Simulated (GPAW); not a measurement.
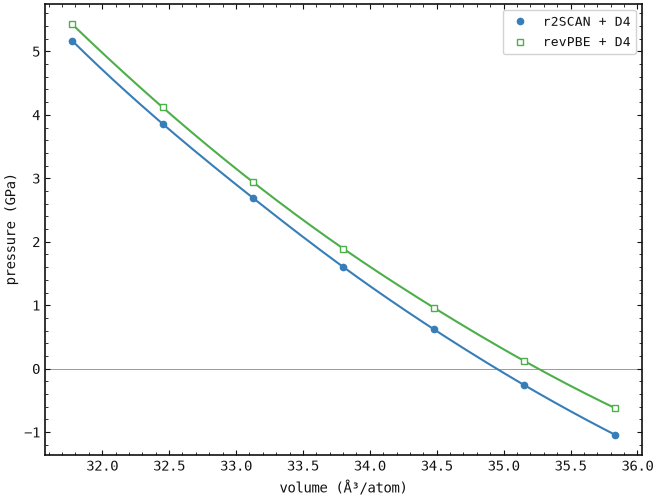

The figure shows the pressure against volume, with one curve for each functional, for Sn (space group Fd-3m).

How it was computed, with GPAW 26.7.0: PAW DFT in plane waves, on a grid or in atomic orbitals, no spin polarisation; energies at scaled volumes of the given cell, shape and fractions fixed, counted from the fit's minimum, third-order Birch-Murnaghan fit. All runs: no spin polarisation.

k mesh 6×6×6; occupations Fermi–Dirac; smearing width 0.05 eV; potentials GPAW PAW data sets (gpaw data 1.2.1); wave cutoff 600 eV.

Order the curves by fitted equilibrium volume, smallest first.

r2SCAN + D4 34.971, revPBE + D4 35.280 Å³/atom.

Order the curves by fitted bulk modulus, smallest first.

revPBE + D4 40.3, r2SCAN + D4 44.8 GPa.

For r2SCAN + D4: what does the pressure do across the range?

It falls from 5.17 GPa at volume 31.77 Å³/atom to −1.04 GPa at 35.83 Å³/atom, and changes sign near 34.96 Å³/atom.

For revPBE + D4: how does the pressure vary with volume?

It falls from 5.43 GPa at volume 31.77 Å³/atom to −0.62 GPa at 35.83 Å³/atom, and changes sign near 35.26 Å³/atom.

Note: the fit and the printed pressures may not fully agree, or the minimum may lie near the end of the range (r2SCAN + D4).

Wall time of the runs with 2 atoms in the input: revPBE+D4 equation of state, 1.9 min; r2SCAN+D4 equation of state, 5.6 min. They ran on one thread of Intel Xeon Platinum 8488C (Sapphire Rapids). The times give a sense of scale, and aren't a controlled comparison. The hosts were shared, so the times are rough.
